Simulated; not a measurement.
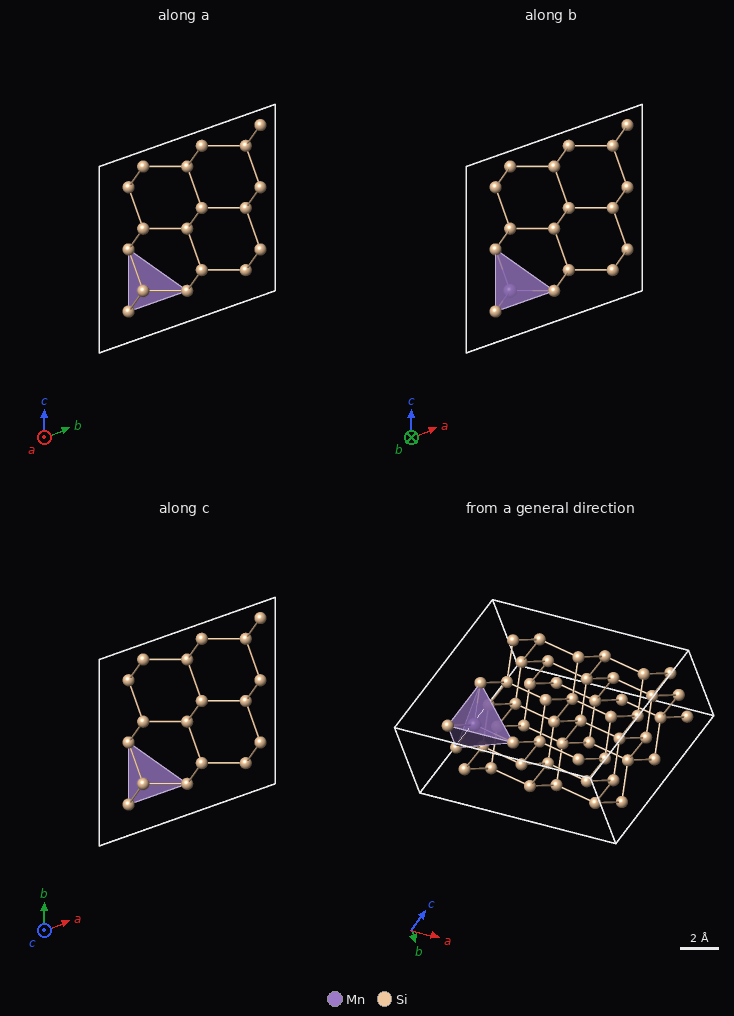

Structure drawing (polyhedral), viewed along the a axis, along the b axis, along the c axis and from a general direction. The lines enclose the simulation cell; boundary atoms appear with their images.

The composition is MnSi₅₃.

To which atoms is each Mn bonded?

Each Mn has four Si in a tetrahedral arrangement at about 2.4 Å.

What is the topology of the bonding, in broad terms?

The bonds build a three-dimensional framework.

Identify the polyhedra and their connectivity.

The polyhedra are MnSi4 tetrahedra; they share no atoms with one another.

The structure was taken from a structure as deposited in the Crystallography Open Database, repeated into a supercell with a point defect put in. Earlier steps of the study, as a rule a relaxation of our own, may have changed the cell and positions, so they can lie some per cent off the listed ones. It was the input of a calculation with the program.

Run time: a run of the calculation behind this (54 atoms in its input) took 51 s (wall time) on 4 threads of Arm Neoverse V1, with a peak memory of 4.1 GiB. The host was shared with other jobs. The program was a development build.
